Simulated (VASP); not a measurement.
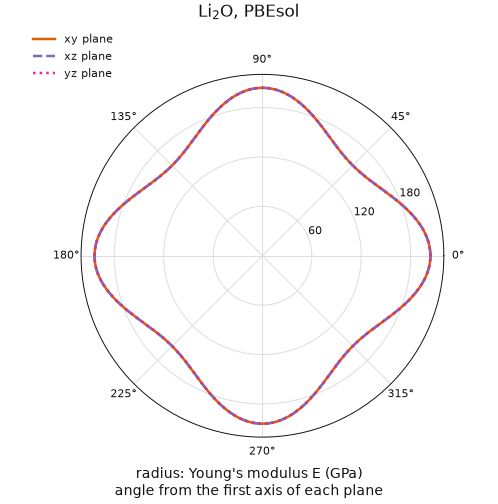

Figure. Young's modulus as a function of direction in the xy, xz and yz planes for Li₂O, space group Fm-3m (No. 225).

Over all directions E runs from 144 to 204 GPa, a ratio of 1.42. E is 204 GPa along x, y and z alike, and 144 GPa along the body diagonal x + y + z. The Hill averages are K = 83 GPa and G = 71 GPa; K/G = 1.17.

Computed with VASP 6.6.1: plane-wave DFT, no spin polarisation; elastic constants in Voigt order on the axes of the given cell. Level: PBEsol.

```csv
setting,value
k mesh,8×8×8
occupations,Gaussian
smearing width,0.01 eV
potentials,"VASP PAW PBE potentials, recommended"
wave cutoff,600 eV
```

The given structure:
```yaml
crystal:
  lattice:
    - [0.00000, 2.28993, 2.28993]
    - [2.28993, 0.00000, 2.28993]
    - [2.28993, 2.28993, 0.00000]
  atoms:
    - { symbol: Li, position: [0.25000, 0.25000, 0.25000] }
    - { symbol: Li, position: [0.75000, 0.75000, 0.75000] }
    - { symbol: O, position: [0.00000, 0.00000, 0.00000] }
```

The PBEsol elastic-constant run behind this (3 atoms in its input) needed 3.9 min of wall time on one MPI rank of Intel Xeon Platinum 8488C (Sapphire Rapids). Command: `mpirun -np 1 vasp_std > vasp.out`. The host was shared, so the time is rough.
